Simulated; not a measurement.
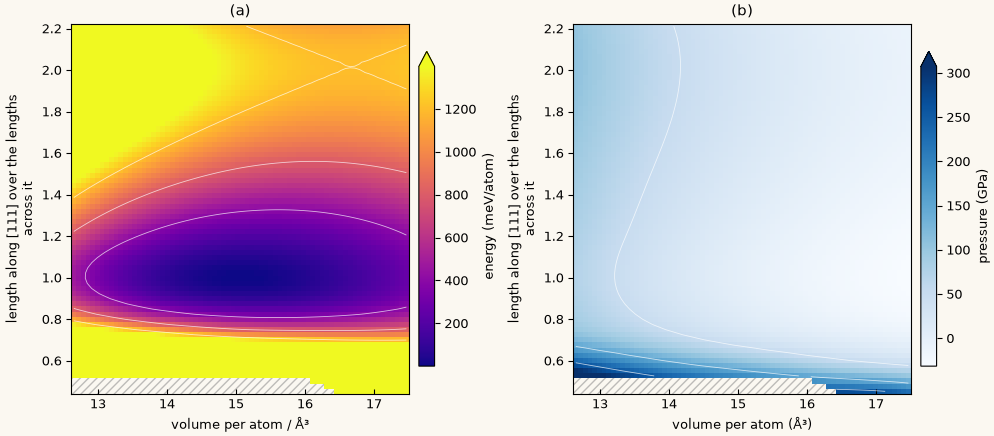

Mo (Im-3m, No. 229; 1 atom in the cell). The energy is mapped over volume and the cell's shape. The first coordinate is: volume per atom; the second: length along [111] over the lengths across it, relative to the cubic cell. Nothing is relaxed (symmetry fixes all fractional coordinates). Grid: 7 × 9 points. At 5 points there is no value (left out of the scan, as a rule where atoms come close). Points are written as (first, second). Energies: meV/atom, counted from the lowest grid point. The calculation used an electronic-structure code, DFT LDA, scalar-relativistic, plane waves, PAW. Settings: cutoff 420 eV, k-mesh 22×22×22, gaussian smearing 0.15 eV, no spin polarisation.

Panel (a) is the energy and panel (b) the computed pressure on the same grid.

The picture shows a smooth colour map with a few white contour lines, one colour for all values above the top of the scale, hatched blanks where no value was computed. Between grid points the surface is interpolated.

> How does the pressure vary over the map, and what is it at the lowest grid point?

Leaving out the highest fifth of the energies, it runs from −32 GPa at (17.47 Å³, 1.000) [bcc] to 103 GPa at (12.65 Å³, 2.211). At the lowest grid point, (15.06 Å³, 1.000) [bcc], it is 0 GPa. The pressure is minus the slope of the energy with volume, so it vanishes at the true minimum, which need not be a grid point.

PAW datasets: the set soft_1.

Time and hardware: the run behind this took 20 min of wall time on one thread of Arm Neoverse N1. Launch command: `dft run input.yaml --threads 1 --pin off --max-ram 2048MiB --backend cpu --events-out ev --progress --plain --runs-dir out`. The host was shared with other jobs. The program was a development build.
